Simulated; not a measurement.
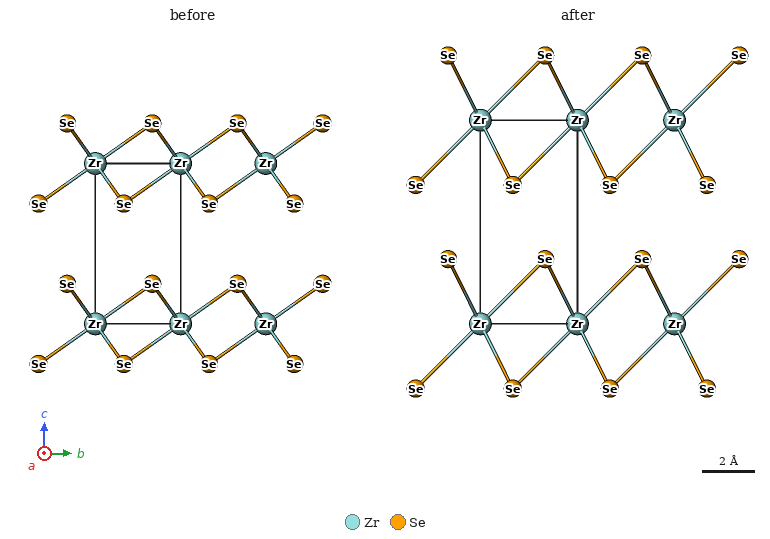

The structure of crystalline ZrSe2 (set up in P-3m1) before (left) and after (right) a relaxation, at one scale.

A ball-and-stick model of the cell of the calculation, repeated 1 × 2 × 1 with one cell outlined, seen along the a axis.

Theory: DFT PBE+D3(BJ), scalar-relativistic, plane waves, PAW; settings changed.

The input:
```yaml
crystal:
  lattice:
    - [3.7979980586, 0.0, 0.0]
    - [-1.8989990293, 3.2891628022, 0.0]
    - [0.0, 0.0, 6.192]
  atoms:
    - { symbol: Zr, position: [0.0, 0.0, 0.0] }
    - { symbol: Se, position: [0.3333333333, 0.6666666667, 0.25] }
    - { symbol: Se, position: [0.6666666667, 0.3333333333, 0.75] }
basis:
  ecutwfc: 420
kpoints:
  mp_grid: { grid: [12, 12, 6] }
hamiltonian:
  xc: pbe
  dispersion: d3bj
scf:
  occupations: { method: gaussian, width: 5.0 }
  max_iter: 50
output:
  forces: true
  eigenvalues: true
  stress: true
relax:
  adjacent_minimum: "off"
  f_tol: 0.005
  max_steps: 80
  cell: { stress_tol: 0.05 }
```

Launched with:
```bash
dft run input.yaml --threads 4 --pin off --max-ram 9216MiB --backend cpu --events-out ev --progress --plain --runs-dir out
```

Summarise the run.

Answer. The run was cut off at its time limit before the relaxation converged, so the last structure is only a point on the way. The input was poor on purpose: a smearing of electronvolts. The largest moves relative to the cell, 0.53 Å, are those of Se2 and Se3. Se2 goes along +c. Zr stays in place. The volume changes by +64.8 %, with a = b 3.798 → 4.327 Å (+13.9 %), c 6.192 → 7.864 Å (+27.0 %). Among the contacts that change: Zr1–Se2 2.684 → 3.534 Å. Bond angles that change, for instance: Se2–Zr1–Se3 89.9° → 104.5°, Zr1–Se2–Zr1 90.1° → 75.5°, Se2–Zr1–Se2 90.1° → 75.5°. The space group stays P-3m1 (No. 164). After 12 accepted moves (14 points after the start) the energy has fallen by 636 meV per atom. The largest force component goes from 2.3 to 0.0078 eV/Å. Pressure: 15.92 GPa at the start and 0.68 GPa at the end. The line search rejected the trial step at point 6 of the run, counted from 0. At 1 point the geometry stayed and the basis and grid were re-selected for the new cell (energy shift of 18.7 meV per atom at most each time).
